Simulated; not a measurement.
## TiAl2: single-point calculation

- system: TiAl2 (6 atoms in the cell)
- method: DFT, r2SCAN, plane waves, PAW, no spin polarisation

The structure derives from a Materials Project entry. Figures and captions count atoms from 1; the log counts them from 0 in places.

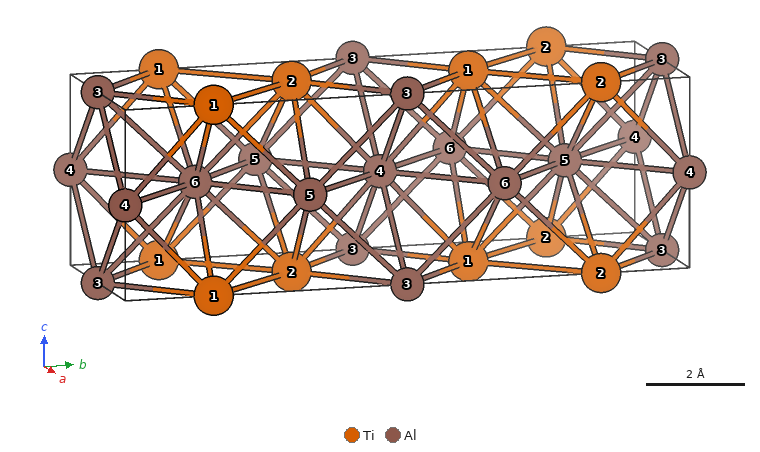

Figure 1. The structure as given in the input (ball-and-stick view of the cell 2 times as large as that of the calculation, set on its symmetry axes, seen slightly off an axis; atoms are numbered from 1 in the order of the input). Near neighbours in the crystal (not all of them lie inside the picture): Ti has 10 Al at 2.72 to 2.87 Å and 2 Ti at 2.98 Å; Al has 8 Al at 2.79 to 2.88 Å and 4 Ti at 2.72 to 2.75 Å; Al has 6 Al at 2.71 to 2.88 Å and 6 Ti at 2.80 to 2.87 Å.

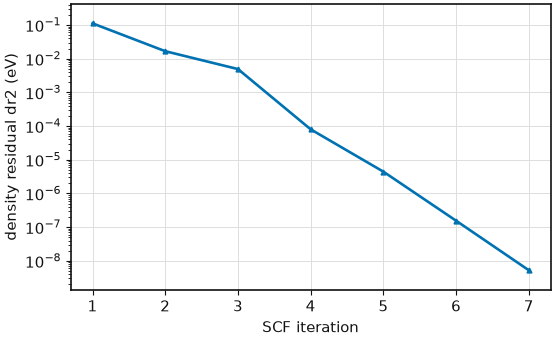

Figure 2. Convergence of the self-consistent field: density residual dr2 against the SCF iteration. The residual falls at every step.

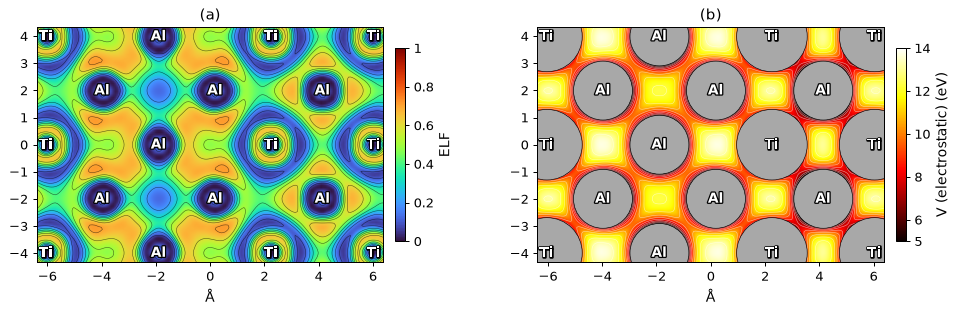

Figure 3. (a) ELF; (b) electrostatic potential energy of an electron on the (100) plane of the conventional cell. Grey discs, where drawn, cover atomic cores. The plane passes through Ti and Al nuclei. Ti–Al (2.75 Å): the ELF is about 0.35 at the midpoint; no shared electron pair. Al–Al (2.88 Å): the ELF peaks at about 0.65 between the atoms. The strong features right at Ti lie inside the PAW spheres (semicore, d or f shells) and say nothing about bonding. Outside the cores the potential energy rises away from the atoms and is highest about 2.0 Å from the nearest atoms; outside the discs it spans about 9 eV, and its zero is arbitrary. Core electrons are frozen (PAW), so the fields are smoothed inside the atomic spheres.

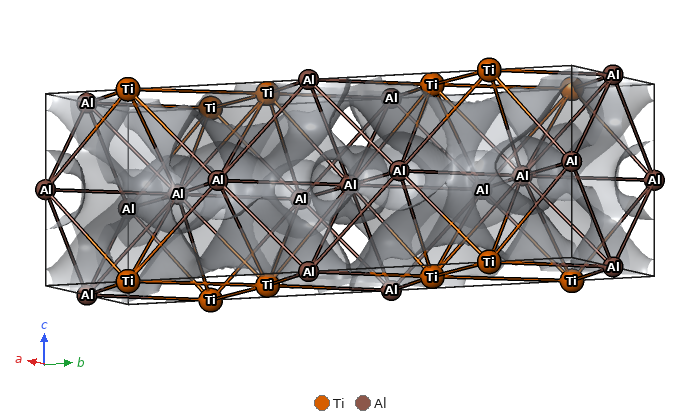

Figure 4. Isosurface of the electron localisation function at 0.5 (grey), seen at an oblique angle. Only the valence region is drawn (cores and ρ < 0.01 e/Å³ removed). Sticks mark near contacts. The outline is the cell set on symmetry axes. Profiles from the grid: Al–Al (2.71 Å): the ELF peaks at about 0.70 between the atoms.

The input that produced these results follows, with the program's output.

### Input
```yaml
crystal:
  lattice:
    - [1.9554675547, -6.0377694237, 0.0]
    - [1.9554675547, 6.0377694237, 0.0]
    - [0.0, 0.0, 3.98894172]
  atoms:
    - { symbol: Ti, position: [0.84334424, 0.15665576, 0.0] }
    - { symbol: Ti, position: [0.15665576, 0.84334424, 0.0] }
    - { symbol: Al, position: [0.5, 0.5, 0.0] }
    - { symbol: Al, position: [0.0, 0.0, 0.5] }
    - { symbol: Al, position: [0.67234982, 0.32765018, 0.5] }
    - { symbol: Al, position: [0.32765018, 0.67234982, 0.5] }
kpoints:
  mp_grid: { grid: [8, 8, 7] }
  band_path:
    path:
      - [0.0, 0.0, 0.0]
      - [-0.5, 0.5, 0.0]
      - [-0.2762233511, 0.7237766489, 0.0]
      - [0.2762233511, 0.2762233511, 0.0]
      - [0.0, 0.0, 0.0]
      - [0.0, 0.0, 0.5]
      - [0.2762233511, 0.2762233511, 0.5]
      - [-0.2762233511, 0.7237766489, 0.5]
      - [-0.5, 0.5, 0.5]
    npoints: 14
scf:
  occupations: { method: fermi_dirac, width: 0.05 }
hamiltonian:
  xc: r2scan
  pseudopotentials: { kind: paw }
output:
  forces: true
  stress: true
  eigenvalues: true
  efg: { contact_densities: true }
  populations: true
  write_density: true
  write_potential: true
  elf: true
  volumetric_format: npy
basis:
  xc_grid: 1
```

Run as:
```bash
dft run input.yaml --threads 2 --pin off --max-ram 6144MiB --backend cpu --events-out ev --progress --plain --runs-dir out
```

### What the program printed
```
Engine: dft, aarch64-unknown-linux-gnu
Pseudopotentials: kind: paw
Pseudopotential: Ti, paw, valence charge 12, recommended cutoff 500 eV (meta_gga), Ti.paw
Pseudopotential: Al, paw, valence charge 3, recommended cutoff 500 eV (meta_gga), Al.paw
Functional definition: r2SCAN
  parameter k0 = 0.174
  parameter k1 = 0.065
  parameter a1 = 4.9479
  exchange = r2scan_x(k0 = k0, k1 = k1, a1 = a1)
  correlation = r2scan_c
Crystal: 6 atoms, lattice volume = 94.192 Å³
Basis set: ecut = 500 eV, 2379 PW (Γ)
Bands: 24, of which v1, the nominal top of the filled ones, is band 18 counted from 1 (17 counted from 0)
Symmetry: 8 space group operations
Space group: Cmmm (ITA 65), of the structure as read, at distance tolerance 4.5e-5 Å
k-points: 84 of 448
Non-local potential: Ti, projectors of the file, l = 0: 3, l = 1: 2, l = 2: 3, l = 3: 1
Non-local potential: Al, projectors of the file, l = 0: 2, l = 1: 2, l = 2: 1
PAW form: soft (Blöchl's): semilocal exchange-correlation on the pseudo side does not see the compensation charge
PAW frozen core: Ti, regenerated for the run's functional (the file was generated under x = pbe(κ = 0.804, μ = 0.2195149727645171), c = pbe(β = 0.06672455060314922))
PAW frozen core: Al, regenerated for the run's functional (the file was generated under x = pbe(κ = 0.804, μ = 0.2195149727645171), c = pbe(β = 0.06672455060314922))
PAW one-centre angular grid: Ti, 590 points (default); XC on 160 Gauss nodes
PAW one-centre angular grid: Al, 302 points (default); XC on 160 Gauss nodes
Initial density: superposition of atomic densities (neutral atoms: chi_scale 0, normalization atom), corrected by the library's trained network
Initial wavefunctions: pseudopotential atomic-orbital guess
Functional: x = r2scan, c = r2scan; τ floored in thin density (d = 2e-4 eV/Å³)
SCF iter   1: F=—  HF=-7173.156698 eV  |F-HF|=—  |Δ(HF+E_count)|=         —  Δρ=1.07e-2  dr2=1.12e-1  dr2_τ=4.71e-2  ethr=1.77e-3  ⟨swp⟩=6.4  Hψ=10630  notcnv=0
preconditioner: auto → Kerker (q_TF=auto, 2.324 Å⁻¹)  [metal: Δε(μ)=0.013 eV  Ē_g=5.226 eV  σ=0.050 eV  W_gap=0.06  n_scr=26 (ndim 8)  ℏωp=17.1 eV  f_vac=0.000  D(μ)=2.33/eV (n_scr^D=14)]
SCF iter   2: F=—  HF=-7173.235473 eV  |F-HF|=—  |Δ(HF+E_count)|=   7.88e-2  Δρ=3.69e-3  dr2=1.67e-2  dr2_τ=2.45e-3  ethr=3.11e-4  ⟨swp⟩=2.9  Hψ=4797  notcnv=0  defer=1
SCF iter   3: F=—  HF=-7173.234987 eV  |F-HF|=—  |Δ(HF+E_count)|=   4.86e-4  Δρ=2.20e-3  dr2=4.92e-3  dr2_τ=1.17e-4  ethr=4.65e-5  ⟨swp⟩=2.1  Hψ=2791  notcnv=0  defer=1
SCF iter   4: F=—  HF=-7173.234672 eV  |F-HF|=—  |Δ(HF+E_count)|=   3.15e-4  Δρ=3.02e-4  dr2=8.00e-5  dr2_τ=3.43e-6  ethr=1.37e-5  ⟨swp⟩=2.2  Hψ=2838  notcnv=0  defer=1
SCF iter   5: F=—  HF=-7173.234666 eV  |F-HF|=—  |Δ(HF+E_count)|=   5.90e-6  Δρ=5.99e-5  dr2=4.43e-6  dr2_τ=1.68e-7  ethr=2.22e-7  ⟨swp⟩=2.8  Hψ=3482  notcnv=0  defer=1
SCF iter   6: F=—  HF=-7173.234665 eV  |F-HF|=—  |Δ(HF+E_count)|=   1.28e-6  Δρ=1.23e-5  dr2=1.55e-7  dr2_τ=6.64e-9  ethr=1.23e-8  ⟨swp⟩=2.0  Hψ=2853  notcnv=0  defer=1
SCF iter   7: F=-7173.234665 eV  HF=-7173.234665 eV  |F-HF|=4.23e-9  |Δ(HF+E_count)|=   1.32e-8  Δρ=2.70e-6  dr2=5.25e-9  dr2_τ=4.42e-10  ethr=2.78e-10  ⟨swp⟩=7.8  Hψ=11152  notcnv=0
SCF 1 converged in 7 iterations: F = -7173.234665 eV  dr2 = 5.25e-9
  greatest PAW one-centre occupation: 1.001 electrons in one spin orbital (limit 2), on the Ti atom at site 1 (counted from 0), in its partial waves of l = 1
NSCF: frozen V_eff on 113 k-points
SCF converged after 7 iterations
Free energy (F): -7173.234665 eV
Harris-Foulkes:  -7173.234665 eV  (|F-HF|=4.23e-9)
Internal energy: -7173.214881 eV  (E = F + TS)
E sigma→0 (E₀):  -7173.224773 eV
Entropy (-TS):   -0.019785 eV (-3.297 meV/atom)
Fermi energy:    10.473701 eV
--- Per-component energies (eV) ---
  E_band       = -344.187161
  E_kinetic    = 642.959354
  E_local      = -2324.192681  (includes V_loc(G=0)·N_el)
  E_nonlocal   = 55.755822
  E_hartree    = 1014.060462
  E_xc         = -335.390888
  E_vxc        = -393.545449  (∫ρ·V_xc dr)
  E_paw        = -4007.890155  (= ΣΔE_a)
  E_vpaw       = -376.344237  (= ΣTr[D̂ρ^β])
  E_aug_tail   = 0.000183  (compensation charges beyond the density's cutoff)
  E_vtau       = 23.060102  (kinetic-family band-sum trace: ∫τ·v_τ [+ j·A + Jᵃ·Aᵃ] dr)
  E_ewald      = -2217.769632
  E_core_change = -0.747346  (= ΣΔE_core)
  E_smearing   = -0.019785  (= −TS)
  E_closure    = -0.000000  (closes the sum)
  Σ components = -7173.234665   (vs F -7173.234665, Δ=0.00e0)
--- Forces (eV/Å), atoms counted from 1 ---
  atom   1  Ti     0.00000000    -0.03609795    -0.00000000
  atom   2  Ti     0.00000000     0.03609795     0.00000000
  atom   3  Al    -0.00000000    -0.00000000     0.00000000
  atom   4  Al    -0.00000000     0.00000000     0.00000000
  atom   5  Al     0.00000000    -0.03040891    -0.00000000
  atom   6  Al     0.00000000     0.03040891     0.00000000
  max |Σ_I F_I| component: 1.97e-30 eV/Å
--- Stress (GPa, compression-positive) ---
        0.198810       0.000000       0.000000
        0.000000      -0.082714      -0.000000
        0.000000      -0.000000       0.155156
  P = ⅓ Tr σ = 0.0904 GPa (0.904 kbar)
--- PAW observables at the nuclei: V_zz in 10²¹ V/m², potentials from the cell's mean, atoms counted from 1 ---
  atom   1  Ti V_zz =    +1.802112   η = 0.8316   by run symmetry: allowed
            electrostatic potential = -2528.419376 V   contact ρ = 56720.104350 e/Å³
  atom   2  Ti V_zz =    +1.802112   η = 0.8316   by run symmetry: allowed
            electrostatic potential = -2528.419376 V   contact ρ = 56720.104350 e/Å³
  atom   3  Al V_zz =    +2.352847   η = 0.5074   by run symmetry: allowed
            electrostatic potential = -1231.986540 V   contact ρ = 10067.314768 e/Å³
  atom   4  Al V_zz =    +2.622027   η = 0.4001   by run symmetry: allowed
            electrostatic potential = -1231.993734 V   contact ρ = 10067.031023 e/Å³
  atom   5  Al V_zz =    +1.621099   η = 0.9800   by run symmetry: allowed
            electrostatic potential = -1232.048510 V   contact ρ = 10066.567114 e/Å³
  atom   6  Al V_zz =    +1.621099   η = 0.9800   by run symmetry: allowed
            electrostatic potential = -1232.048510 V   contact ρ = 10066.567114 e/Å³
--- Band table (eV; the first three rows and the last of 84) ---
  k-point 0: bands = ["-48.6055", "-48.5731", "-23.9162", "-23.8801", "-23.8691", "-23.8432", "-23.7367", "-23.6963", "-0.2351", "4.0413", "4.1142", "8.1649", "8.4278", "8.6864", "8.6951", "9.6675", "9.8351", "10.0123", "10.8833", "11.0522", "11.2989", "11.5577", "11.6627", "13.6612"]
  k-point 1: bands = ["-48.6053", "-48.5729", "-23.9202", "-23.8833", "-23.8686", "-23.8430", "-23.7365", "-23.6961", "-0.0291", "4.1411", "4.3048", "6.6320", "8.6173", "8.7924", "8.7941", "9.6221", "9.7828", "10.4700", "10.5612", "10.8677", "11.3199", "11.7429", "12.2140", "13.8197"]
  k-point 2: bands = ["-48.6050", "-48.5726", "-23.9293", "-23.8905", "-23.8675", "-23.8423", "-23.7360", "-23.6956", "0.5722", "4.2714", "4.8523", "4.9892", "8.0697", "8.2634", "9.0891", "9.1577", "10.2714", "10.4213", "10.8162", "10.9091", "11.2391", "11.8869", "13.0242", "13.1975"]
  k-point 83: bands = ["-48.6039", "-48.5732", "-23.9344", "-23.8985", "-23.8496", "-23.8431", "-23.7342", "-23.7126", "2.0659", "2.8851", "3.6649", "5.4289", "8.1802", "8.2626", "8.3893", "9.4961", "10.6069", "11.2254", "11.4617", "11.8840", "11.9373", "12.2370", "12.6848", "12.7342"]
--- Löwdin populations: 6 sites ---
  site symbol       q [e]
     0     Ti     11.4764
     1     Ti     11.4764
     2     Al      3.1424
     3     Al      3.1715
     4     Al      3.2416
     5     Al      3.2416
  spilling = 0.006949 (of n_electrons = 36.000000)
```

### File populations.tsv
```
# site	symbol	l	j	q
# orbitals = lowdin
# n_electrons = 36.000000
# spilling = 0.006949
0	Ti	0_3S	-	1.854395
0	Ti	0_4S	-	0.508308
0	Ti	1_3P	-	5.984548
0	Ti	2_3D	-	3.129110
1	Ti	0_3S	-	1.854395
1	Ti	0_4S	-	0.508308
1	Ti	1_3P	-	5.984548
1	Ti	2_3D	-	3.129110
2	Al	0_3S	-	0.861181
2	Al	1_3P	-	2.281233
3	Al	0_3S	-	0.850893
3	Al	1_3P	-	2.320625
4	Al	0_3S	-	0.856713
4	Al	1_3P	-	2.384878
5	Al	0_3S	-	0.856713
5	Al	1_3P	-	2.384878
```

### File rho_z.tsv
```
# z_ang	rho[e/angstrom^3]
# format = dft-planar-average/11
# lattice	1.955467555	-6.037769424	0.000000000
# lattice	1.955467555	6.037769424	0.000000000
# lattice	0.000000000	0.000000000	3.988941720
# sites	6
# site	22	1.955467555	-4.146066708	0.000000000
# site	22	1.955467555	4.146066708	0.000000000
# site	13	1.955467555	0.000000000	0.000000000
# site	13	0.000000000	0.000000000	1.994470860
# site	13	1.955467555	-2.081216947	1.994470860
# site	13	1.955467555	2.081216947	1.994470860
0.000000	1.013757e0
0.132965	9.695689e-1
0.265929	8.424319e-1
0.398894	6.588012e-1
0.531859	4.717095e-1
0.664824	3.328042e-1
0.797788	2.584509e-1
0.930753	2.287706e-1
1.063718	2.174952e-1
1.196683	2.113891e-1
1.329647	2.049359e-1
1.462612	1.966014e-1
1.595577	1.879296e-1
1.728541	1.809545e-1
1.861506	1.766486e-1
1.994471	1.751801e-1
2.127436	1.766486e-1
2.260400	1.809545e-1
2.393365	1.879296e-1
2.526330	1.966014e-1
2.659294	2.049359e-1
2.792259	2.113891e-1
2.925224	2.174952e-1
3.058189	2.287706e-1
3.191153	2.584509e-1
3.324118	3.328042e-1
3.457083	4.717095e-1
3.590048	6.588012e-1
3.723012	8.424319e-1
3.855977	9.695689e-1
```

### File v_z.tsv
```
# z_ang	v_es[eV]	v_tot[eV]
# format = dft-planar-average/11
# xc	r2scan
# density_cutoff_ev	2000
# datasets	Ti=:simpson_from_first_knot:soft:shift=0	Al=:simpson_from_first_knot:soft:shift=0
# lattice	1.955467555	-6.037769424	0.000000000
# lattice	1.955467555	6.037769424	0.000000000
# lattice	0.000000000	0.000000000	3.988941720
# sites	6
# site	22	1.955467555	-4.146066708	0.000000000
# site	22	1.955467555	4.146066708	0.000000000
# site	13	1.955467555	0.000000000	0.000000000
# site	13	0.000000000	0.000000000	1.994470860
# site	13	1.955467555	-2.081216947	1.994470860
# site	13	1.955467555	2.081216947	1.994470860
0.000000	5.066397e-1	-1.225288e1
0.132965	7.060600e-1	-1.202692e1
0.265929	1.298035e0	-1.128640e1
0.398894	2.283036e0	-1.003432e1
0.531859	3.644951e0	-8.145260e0
0.664824	5.260084e0	-5.967387e0
0.797788	6.816201e0	-3.966789e0
0.930753	7.856378e0	-2.792597e0
1.063718	7.985285e0	-2.704316e0
1.196683	7.296335e0	-3.308228e0
1.329647	6.251998e0	-4.361925e0
1.462612	5.325406e0	-5.336504e0
1.595577	4.765077e0	-6.039300e0
1.728541	4.513670e0	-6.484970e0
1.861506	4.420161e0	-6.710978e0
1.994471	4.394129e0	-6.774935e0
2.127436	4.420161e0	-6.710978e0
2.260400	4.513670e0	-6.484970e0
2.393365	4.765077e0	-6.039300e0
2.526330	5.325406e0	-5.336504e0
2.659294	6.251998e0	-4.361925e0
2.792259	7.296335e0	-3.308228e0
2.925224	7.985285e0	-2.704316e0
3.058189	7.856378e0	-2.792597e0
3.191153	6.816201e0	-3.966789e0
3.324118	5.260084e0	-5.967387e0
3.457083	3.644951e0	-8.145260e0
3.590048	2.283036e0	-1.003432e1
3.723012	1.298035e0	-1.128640e1
3.855977	7.060600e-1	-1.202692e1
```

### Summary

| quantity | value |
| --- | --- |
| outcome | converged |
| space group (tolerance 0.01 Å) | Cmmm (65) |
| electrons treated | 36 |
| free energy | −7173.2347 eV |
| Fermi energy | 10.474 eV |
| pressure | 0.09 GPa |
| largest force (length of the vector) | 0.036 eV/Å |
| hardware | 2 threads of Arm Neoverse N1, 24 GiB of memory available, shared host |
| wall time | 33 s (CPU time 65 s) |
| peak memory | 0.56 GiB |

### Remarks

Settings chosen away from the usual ones: basis.xc_grid = 1.
